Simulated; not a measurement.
**Run report: Al16P16H (charge +1), geometry relaxation (part 1 of 2)**

- system: Al16P16H (defect cell, 33 atoms in the cell, total charge +1)
- method: DFT PBE, scalar-relativistic, plane waves, PAW, no spin polarisation

The structure derives from a Materials Project entry. It belongs to a series of runs on one base structure; here: H interstitial, charge +1, atoms relaxed at the host's cell.

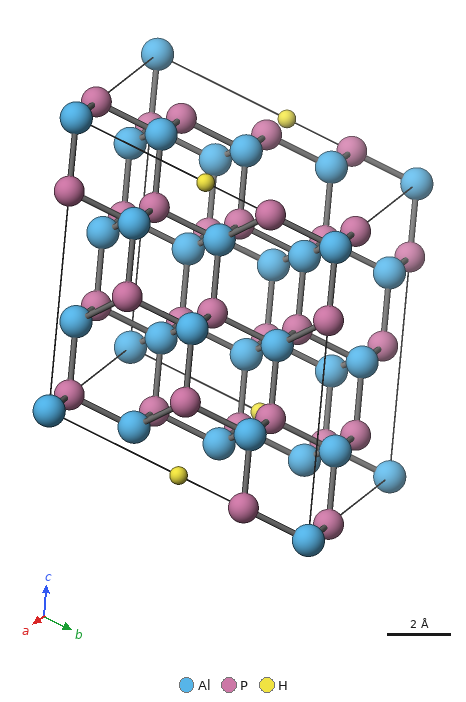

Figure 1. The input geometry (ball-and-stick view of the cell of the calculation, seen slightly off an axis).

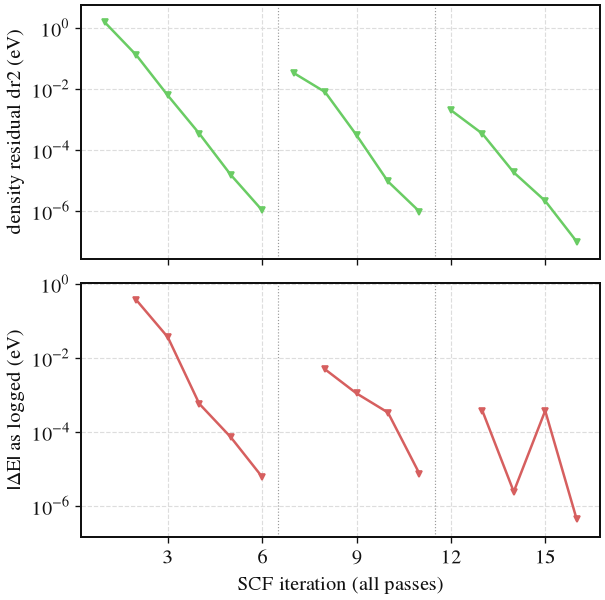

Figure 2. Convergence of the self-consistent field: density residual dr2 and size of the energy change against the SCF iteration. The dotted lines part the SCF passes of the relaxation: geometry steps, rejected trials and re-solves on a re-selected basis. The passes take 6, 5 and 5 iterations.

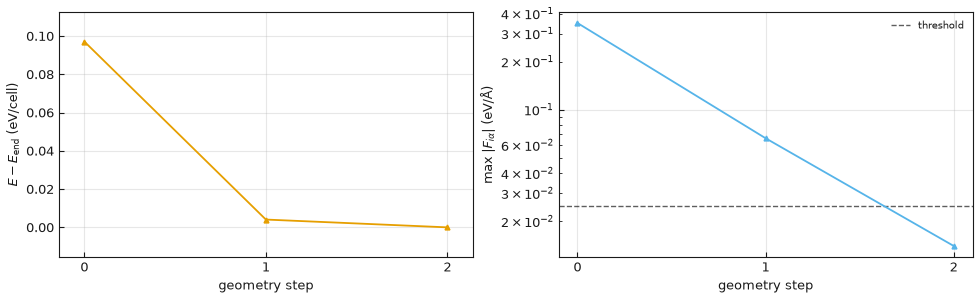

Figure 3. Progress of the relaxation, step by step (the first geometry is step 0 here and step 1 in the log).

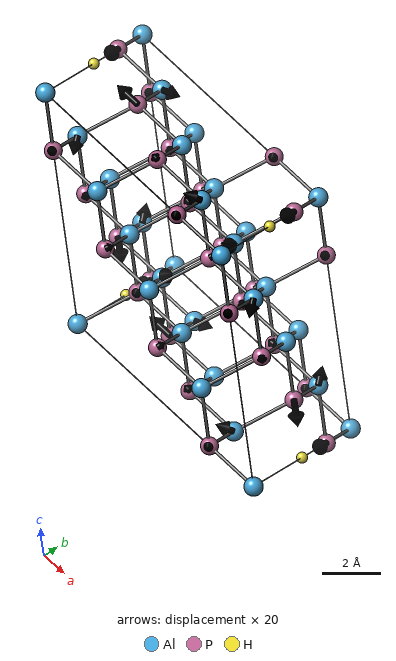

Figure 4. The starting structure with the displacements as black arrows, magnified 20 times (ball-and-stick view of the cell of the calculation, seen slightly off an axis). Over 2 geometry steps the energy falls by 97.1 meV per cell of the calculation. Largest force component: 0.35 eV/Å at the start, 0.014 eV/Å at the end. The largest moves, 0.057 Å, are those of P17, P26, P29 and P30. Largest moves by element: P 0.057 Å, Al 0.038 Å. H stays in place. The cell stays as it was. Distances before and after: Al14–P30 2.392 → 2.445 Å, Al10–P27 2.384 → 2.378 Å, Al10–P26 2.386 → 2.390 Å. Among the angles that change: P26–Al10–P30 109.5° → 105.5°, Al1–P17–Al9 109.5° → 107.5°. (Atoms are counted from 1 in the order of the input.)

These pictures come from the run below.

## Input file
```yaml
crystal:
  lattice:
    - [-5.5073398905, -5.5073398905, 5.5073398905]
    - [5.5073398905, 5.5073398905, 5.5073398905]
    - [-5.5073398905, 5.5073398905, -5.5073398905]
  atoms:
    - { symbol: Al, position: [0.7499043682, 0.5, 0.7499043682] }
    - { symbol: Al, position: [0.0, 0.5, 0.5009902876] }
    - { symbol: Al, position: [0.75, 0.75, 0.5] }
    - { symbol: Al, position: [0.2500956318, 0.5, 0.2500956318] }
    - { symbol: Al, position: [0.0, 0.7500956318, 0.2500956318] }
    - { symbol: Al, position: [0.75, 0.0, 0.25] }
    - { symbol: Al, position: [0.5009902876, 0.5, 0.0] }
    - { symbol: Al, position: [0.2500956318, 0.7500956318, 0.0] }
    - { symbol: Al, position: [0.0, 0.0009902876, 0.0] }
    - { symbol: Al, position: [0.7499043682, 0.2499043682, 0.0] }
    - { symbol: Al, position: [0.5, 0.75, 0.75] }
    - { symbol: Al, position: [0.25, 0.0, 0.75] }
    - { symbol: Al, position: [0.0, 0.2499043682, 0.7499043682] }
    - { symbol: Al, position: [0.4990097124, -0.0009902876, 0.4990097124] }
    - { symbol: Al, position: [0.25, 0.25, 0.5] }
    - { symbol: Al, position: [0.5, 0.25, 0.25] }
    - { symbol: P, position: [0.0, 0.7502447374, 0.0] }
    - { symbol: P, position: [0.2502365725, 0.7502365725, 0.7502177932] }
    - { symbol: P, position: [0.0, -1.87793e-05, 0.7497634275] }
    - { symbol: P, position: [0.5000187793, 0.7497822068, 0.5000187793] }
    - { symbol: P, position: [0.2497822068, 1.87793e-05, 0.5000187793] }
    - { symbol: P, position: [0.0, 0.2497634275, 0.4999812207] }
    - { symbol: P, position: [0.7502177932, 0.7502365725, 0.2502365725] }
    - { symbol: P, position: [0.5000187793, 1.87793e-05, 0.2497822068] }
    - { symbol: P, position: [0.2502365725, 0.2502177932, 0.2502365725] }
    - { symbol: P, position: [0.0, 0.5, 0.2502447374] }
    - { symbol: P, position: [0.7497634275, -1.87793e-05, 0.0] }
    - { symbol: P, position: [0.4999812207, 0.2497634275, 0.0] }
    - { symbol: P, position: [0.2502447374, 0.5, 0.0] }
    - { symbol: P, position: [0.7497552626, 0.2497552626, 0.7497552626] }
    - { symbol: P, position: [0.4999812207, 0.5, 0.7497634275] }
    - { symbol: P, position: [0.7497634275, 0.5, 0.4999812207] }
    - { symbol: H, position: [0.0, 0.5, 0.0] }
  host:
    lattice:
      - [0.0, 2.7536699453, 2.7536699453]
      - [2.7536699453, 0.0, 2.7536699453]
      - [2.7536699453, 2.7536699453, 0.0]
    atoms:
      - { symbol: Al, position: [0.0, 0.0, 0.0] }
      - { symbol: P, position: [0.75, 0.75, 0.75] }
total_charge: 1
basis:
  ecutwfc: 420
  xc_grid: 2
kpoints:
  mp_grid: { grid: [2, 2, 2], shift: [0.5, 0.5, 0.5] }
hamiltonian:
  xc: pbe
scf:
  occupations: { method: gaussian, width: 0.01 }
output:
  forces: true
  stress: false
  eigenvalues: true
  charged_corrections:
    defect_position: [0.0, 0.5, 0.0]
    epsilon: [[10.3826, 0.0, 0.0], [0.0, 10.3826, 0.0], [0.0, 0.0, 10.3826]]
relax:
  adjacent_minimum: "off"
  f_tol: 0.025
  max_steps: 45
```

Launch command:
```bash
dft run input.yaml --threads 4 --pin off --max-ram 6144MiB --backend cpu --events-out ev --progress --plain --runs-dir out
```

## Log
```
Engine: dft, x86_64-unknown-linux-gnu
Pseudopotentials: kind: paw
Pseudopotential: Al, paw, valence charge 3, recommended cutoff 420 eV (normal), Al.paw
Pseudopotential: P, paw, valence charge 5, recommended cutoff 420 eV (normal), P.paw
Pseudopotential: H, paw, valence charge 1, recommended cutoff 420 eV (normal), H.paw
Functional definition: PBE
  parameter kappa = 0.804
  parameter beta = 0.06672455060314922
  exchange = pbe_x(kappa = kappa, mu = beta*pi^2/3)
  correlation = pbe_c(beta = beta)
Crystal: 33 atoms, lattice volume = 668.168 Å³
Basis set: ecut = 420 eV, 13067 PW (Γ), exchange–correlation on 128×128×128 points (8 copies of the dense FFT grid, shifted against one another)
Bands: 97, of which v1, the nominal top of the filled ones, is band 64 counted from 1 (63 counted from 0)
Symmetry: 24 space group operations
Space group: I-43m (ITA 217), of the structure as read, at distance tolerance 8.7e-5 Å
k-points: 2 of 8 (time reversal used)
Non-local potential: Al, projectors of the file, l = 0: 2, l = 1: 2, l = 2: 1
Non-local potential: P, projectors of the file, l = 0: 2, l = 1: 2, l = 2: 2
Non-local potential: H, projectors of the file, l = 0: 2, l = 1: 1
PAW form: soft (Blöchl's): semilocal exchange-correlation on the pseudo side does not see the compensation charge
PAW one-centre angular grid: Al, 110 points (default); XC on 64 Gauss nodes
PAW one-centre angular grid: P, 110 points (default); XC on 64 Gauss nodes
PAW one-centre angular grid: H, 110 points (default); XC on 64 Gauss nodes
Initial density: superposition of atomic densities (neutral atoms scaled as one to the charged cell's electrons: chi_scale 0, normalization atom), corrected by the library's trained network
Initial wavefunctions: pseudopotential atomic-orbital guess
Functional: x = pbe(κ = 0.804, μ = 0.2195149727645171), c = pbe(β = 0.06672455060314922)
SCF iter   1: F=—  HF=-20730.295760 eV  |F-HF|=—  |Δ(HF+E_count)|=         —  Δρ=1.04e-2  dr2=1.50e0  ethr=1.77e-3  ⟨swp⟩=8.0  Hψ=980  notcnv=0  defer=17
preconditioner: auto → Resta (q_TF=auto, 2.071 Å⁻¹)  ε∞=4.7  [insulator: Δε(μ)=1.271 eV  Ē_g=8.407 eV  σ=0.010 eV  W_gap=1.00  n_scr=86 (ndim 8)  ℏωp=16.3 eV  f_vac=0.000  D(μ)=0.00/eV (n_scr^D=0)  ε∞_Penn≈4.7]
SCF iter   2: F=—  HF=-20729.930720 eV  |F-HF|=—  |Δ(HF+E_count)|=   3.65e-1  Δρ=3.20e-3  dr2=1.27e-1  ethr=1.17e-3  ⟨swp⟩=3.0  Hψ=338  notcnv=0  defer=42
SCF iter   3: F=—  HF=-20729.894387 eV  |F-HF|=—  |Δ(HF+E_count)|=   3.63e-2  Δρ=7.85e-4  dr2=6.08e-3  ethr=9.92e-5  ⟨swp⟩=3.0  Hψ=244  notcnv=0  defer=57
SCF iter   4: F=—  HF=-20729.893811 eV  |F-HF|=—  |Δ(HF+E_count)|=   5.77e-4  Δρ=1.99e-4  dr2=3.43e-4  ethr=4.75e-6  ⟨swp⟩=3.0  Hψ=319  notcnv=0  defer=57
iter 5 did not close the SCF: its close was put off for the readings that it lacked (scf_convergence_deferred on its scf_iter line)
SCF iter   5: F=-20729.893886 eV  HF=-20729.893883 eV  |F-HF|=2.91e-6  |Δ(HF+E_count)|=   7.24e-5  Δρ=4.15e-5  dr2=1.53e-5  ethr=2.68e-7  ⟨swp⟩=2.5  Hψ=264  notcnv=0  defer=57
SCF iter   6: F=-20729.893889 eV  HF=-20729.893889 eV  |F-HF|=2.07e-7  |Δ(HF+E_count)|=   6.08e-6  Δρ=9.78e-6  dr2=1.05e-6  ethr=1.19e-8  ⟨swp⟩=15.5  Hψ=1488  notcnv=0
SCF 1 converged in 6 iterations: F = -20729.893889 eV  dr2 = 1.05e-6
  greatest PAW one-centre occupation: 0.783 electrons in one spin orbital (limit 2), on the P atom at site 28 (counted from 0), in its partial waves of l = 0
relax step   1: F+E_penalty+E_count = -20729.89388942 eV  Δ(F+E_penalty+E_count) = +0.000e0 eV  max|allowed force component| = 3.495e-1 eV/Å  Δτ_max = 0.0000 Å  (6 SCF iters, dr2 threshold 1.56e-5 eV, accepted)
Initial density: handed on by an earlier stage of this run
Initial wavefunctions: those handed on with the density
iter 1 solved again at ethr=2.37e-5 eV; its pass at ethr=3.10e-3 eV (dr2=3.03e-2 eV) is discarded
SCF iter   1: F=—  HF=-20729.992624 eV  |F-HF|=—  |Δ(HF+E_count)|=         —  Δρ=1.91e-3  dr2=3.33e-2  ethr=2.37e-5  ⟨swp⟩=3.5  Hψ=678  notcnv=0  defer=57
preconditioner: auto → Resta (q_TF=auto, 2.071 Å⁻¹)  ε∞=4.7  [insulator: Δε(μ)=0.691 eV  Ē_g=8.397 eV  σ=0.010 eV  W_gap=1.00  n_scr=86 (ndim 8)  ℏωp=16.3 eV  f_vac=0.000  D(μ)=0.00/eV (n_scr^D=0)  ε∞_Penn≈4.7]
SCF iter   2: F=—  HF=-20729.987716 eV  |F-HF|=—  |Δ(HF+E_count)|=   4.91e-3  Δρ=1.07e-3  dr2=7.89e-3  ethr=2.37e-5  ⟨swp⟩=5.0  Hψ=255  notcnv=0  defer=57
SCF iter   3: F=—  HF=-20729.986612 eV  |F-HF|=—  |Δ(HF+E_count)|=   1.10e-3  Δρ=1.70e-4  dr2=3.06e-4  ethr=6.16e-6  ⟨swp⟩=2.5  Hψ=253  notcnv=0  defer=57
SCF iter   4: F=—  HF=-20729.986946 eV  |F-HF|=—  |Δ(HF+E_count)|=   3.34e-4  Δρ=3.54e-5  dr2=9.26e-6  ethr=2.39e-7  ⟨swp⟩=2.0  Hψ=259  notcnv=0  defer=57
SCF iter   5: F=-20729.986955 eV  HF=-20729.986954 eV  |F-HF|=8.53e-7  |Δ(HF+E_count)|=   7.47e-6  Δρ=1.22e-5  dr2=9.58e-7  ethr=5.96e-9  ⟨swp⟩=16.0  Hψ=1300  notcnv=0
SCF 2 converged in 5 iterations: F = -20729.986955 eV  dr2 = 9.58e-7
  greatest PAW one-centre occupation: 0.782 electrons in one spin orbital (limit 2), on the P atom at site 29 (counted from 0), in its partial waves of l = 0
relax step   2: F+E_penalty+E_count = -20729.98695471 eV  Δ(F+E_penalty+E_count) = -9.307e-2 eV  max|allowed force component| = 6.631e-2 eV/Å  Δτ_max = 0.0583 Å  (5 SCF iters, dr2 threshold 7.63e-6 eV, accepted)
SCF iter   1: F=—  HF=-20729.991038 eV  |F-HF|=—  |Δ(HF+E_count)|=         —  Δρ=4.10e-4  dr2=2.01e-3  ethr=9.67e-6  ⟨swp⟩=4.0  Hψ=393  notcnv=0  defer=57
preconditioner: auto → Resta (q_TF=auto, 2.071 Å⁻¹)  ε∞=4.8  [insulator: Δε(μ)=0.732 eV  Ē_g=8.386 eV  σ=0.010 eV  W_gap=1.00  n_scr=86 (ndim 8)  ℏωp=16.3 eV  f_vac=0.000  D(μ)=0.00/eV (n_scr^D=0)  ε∞_Penn≈4.8]
SCF iter   2: F=—  HF=-20729.990660 eV  |F-HF|=—  |Δ(HF+E_count)|=   3.78e-4  Δρ=2.10e-4  dr2=3.41e-4  ethr=1.57e-6  ⟨swp⟩=2.0  Hψ=292  notcnv=0  defer=57
SCF iter   3: F=—  HF=-20729.990658 eV  |F-HF|=—  |Δ(HF+E_count)|=   2.43e-6  Δρ=5.06e-5  dr2=1.83e-5  ethr=2.67e-7  ⟨swp⟩=2.5  Hψ=233  notcnv=0  defer=57
SCF iter   4: F=—  HF=-20729.991031 eV  |F-HF|=—  |Δ(HF+E_count)|=   3.74e-4  Δρ=1.50e-5  dr2=2.13e-6  ethr=1.43e-8  ⟨swp⟩=2.0  Hψ=233  notcnv=0  defer=57
SCF iter   5: F=-20729.991032 eV  HF=-20729.991032 eV  |F-HF|=4.15e-8  |Δ(HF+E_count)|=   4.40e-7  Δρ=3.13e-6  dr2=9.96e-8  ethr=7.81e-11  ⟨swp⟩=12.5  Hψ=1292  notcnv=0
SCF 3 converged in 5 iterations: F = -20729.991032 eV  dr2 = 9.96e-8
relax step   3: F+E_penalty+E_count = -20729.99103192 eV  Δ(F+E_penalty+E_count) = -4.077e-3 eV  max|allowed force component| = 1.402e-2 eV/Å  Δτ_max = 0.0140 Å  (5 SCF iters, accepted)
SCF converged after 5 iterations
Free energy (F): -20729.991032 eV
Harris-Foulkes:  -20729.991032 eV  (|F-HF|=4.15e-8)
Internal energy: -20729.991032 eV  (E = F + TS)
E sigma→0 (E₀):  -20729.991032 eV
Fermi energy:    4.776235 eV
--- Per-component energies (eV) ---
  E_band       = 53.567961
  E_kinetic    = 1488.812935
  E_local      = -1342.640438  (includes V_loc(G=0)·N_el)
  E_nonlocal   = 709.391455
  E_hartree    = 405.897568
  E_xc         = -1618.675607
  E_vxc        = -1433.332855  (∫ρ·V_xc dr)
  E_paw        = -16588.790217  (= ΣΔE_a)
  E_vpaw       = -180.457310  (= ΣTr[D̂ρ^β])
  E_aug_tail   = -0.000716  (compensation charges beyond the density's cutoff)
  E_ewald      = -3783.986012
  E_smearing   = -0.000000  (= −TS)
  E_closure    = 0.000000  (closes the sum)
  E_deformation_potential = 11.846388  (in the stress; not in F)
  Σ components = -20729.991032   (vs F -20729.991032, Δ=0.00e0)
```

The PBE relaxation behind this (33 atoms in its input) took 19 s (wall time) on 4 threads (processor not recorded). The program was a development build.
